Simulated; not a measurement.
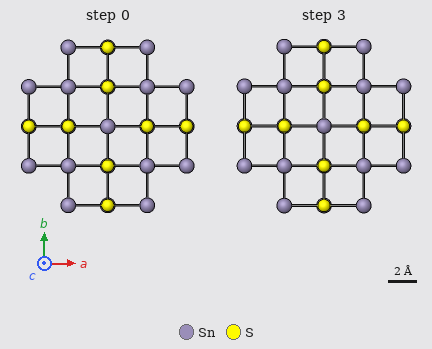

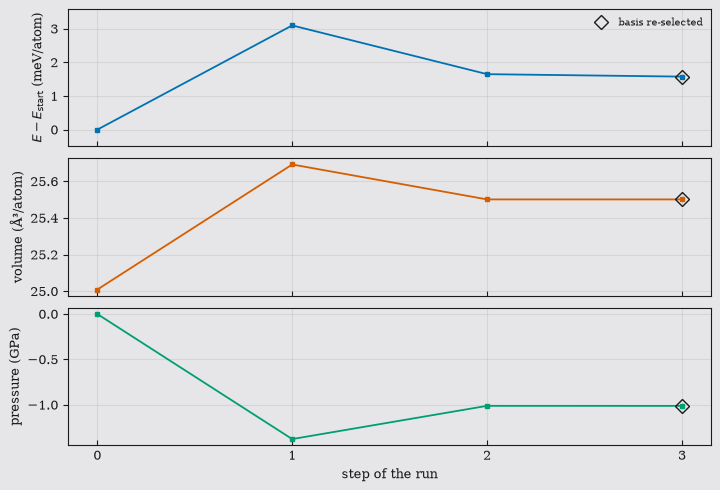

First and last geometry of a relaxation of solid SnS (set up in Fm-3m), with the history of the run. Style: ball-and-stick. Shown: the conventional cell (4 times the calculation's cell), along the c axis. Lengths and directions refer to the drawn axes.

Case: relaxed at -1 GPa.

All numbers below come from an electronic-structure code, DFT PBE, scalar-relativistic, plane waves, PAW.

Input
```yaml
crystal:
  lattice:
    - [0.0, 2.9243738566, 2.9243738566]
    - [2.9243738566, 0.0, 2.9243738566]
    - [2.9243738566, 2.9243738566, 0.0]
  atoms:
    - { symbol: Sn, position: [0.5, 0.5, 0.5] }
    - { symbol: S, position: [0.0, 0.0, 0.0] }
basis:
  ecutwfc: 420
kpoints:
  mp_grid: { grid: [10, 10, 10] }
hamiltonian:
  xc: pbe
scf:
  occupations: { method: fixed }
output:
  forces: true
  stress: true
  eigenvalues: true
relax:
  adjacent_minimum: "off"
  f_tol: 0.001
  max_steps: 60
  cell: { stress_tol: 0.02, p_target: -1.0 }
```

Run as
```bash
dft run input.yaml --threads 1 --pin off --max-ram 3072MiB --backend cpu --events-out ev --progress --plain --runs-dir out
```

**What do the curves and the structures tell?**

It converged. No atom moves by more than 0.005 Å relative to the cell. The drawn cell changes as follows: a = b = c 5.849 → 5.887 Å (+0.7 %); the volume changes by +2.0 %. Among the contacts that change: Sn1–S2 2.924 → 2.943 Å. The space group stays Fm-3m (No. 225). After 2 accepted moves (3 points after the start) the energy has risen by 1.6 meV per atom. With the target pressure of -1 GPa, the enthalpy E + pV changes by −1.5 meV per atom. All forces vanish by symmetry, so only the cell relaxes. Pressure: 0.00 GPa at the start and −1.01 GPa at the end. At 1 point the geometry stayed and the basis and grid were re-selected for the new cell (energy shift of 0.1 meV per atom at most each time). The run took 7.7 s on 1 thread of Arm Neoverse V1, on a shared host, peak memory 0.33 GiB.
